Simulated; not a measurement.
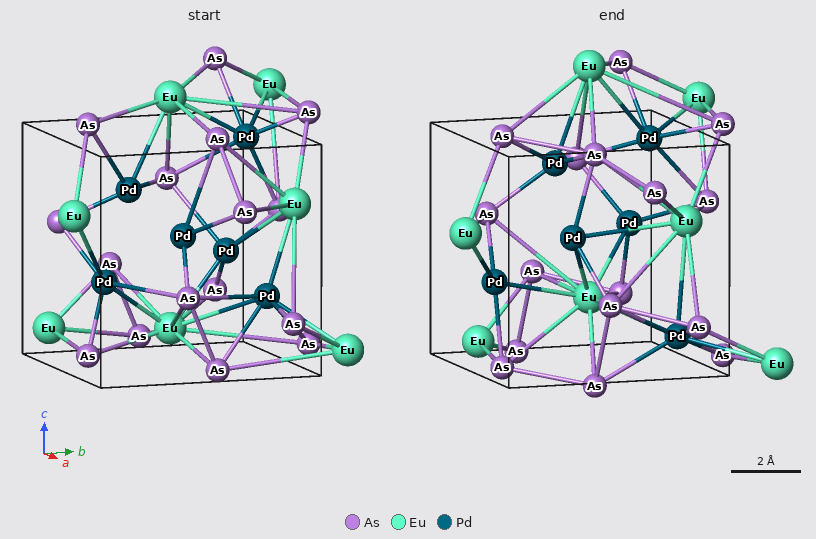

The structure of an amorphous cell of composition EuAs$_{2}$Pd$_{2}$ (coarse preliminary run) before (left) and after (right) a relaxation, at one scale.

A ball-and-stick model of the cell of the calculation, seen slightly off an axis.

Method: DFT PBE, scalar-relativistic, plane waves, PAW. (plane-wave cutoff 420 eV; k-point mesh 1 × 1 × 1; occupations gaussian; smearing width 0.1 eV; collinear spin; atoms relaxed in a fixed cell; force threshold 0.3 eV/Å; at most 10 steps)

Question: Describe what moved and what it gained.

Answer: The relaxation stopped without meeting its thresholds, so the last structure isn't shown to be converged. It used up its limit of 10 steps. After 9 geometry steps the energy has fallen by 557 meV per atom. Largest force component: 4.4 eV/Å at the start, 0.3 eV/Å at the end. The atom that moves furthest is a Pd atom (1.20 Å along −c). By element the largest moves are Pd 1.20 Å, Eu 1.11 Å, As 1.09 Å. The lattice vectors keep their values. Among the contacts that change: As–Pd 4.181 → 2.584 Å, As–Eu 3.739 → 5.308 Å, As–Eu 3.878 → 5.377 Å, As–As 3.939 → 2.783 Å. New bonds form, among them: As–Pd (4.18 → 2.58 Å), Eu–Pd (3.94 → 3.07 Å), Eu–Pd (3.96 → 3.04 Å). Bond angles that change, for instance: Eu–As–Pd 100.9° → 59.5°, As–As–Pd 95.4° → 136.4°, Pd–As–Pd 74.5° → 111.6°.

Limits of the set-up: the periodic images lie only 6.8 Å apart, so the values are limited by the cell's size; 4f states are treated without a Hubbard U.

Time and hardware: a run of the PBE relaxation behind this (15 atoms in its input) lasted 32 s of wall time on 8 threads of Arm Neoverse V1, with a peak memory of 0.69 GiB. Launch command: `dft run input.yaml --threads 8 --pin off --max-ram 14336MiB --backend cpu --events-out ev --progress --plain --runs-dir out`. The host was shared, so the time is rough. The program was a development build.
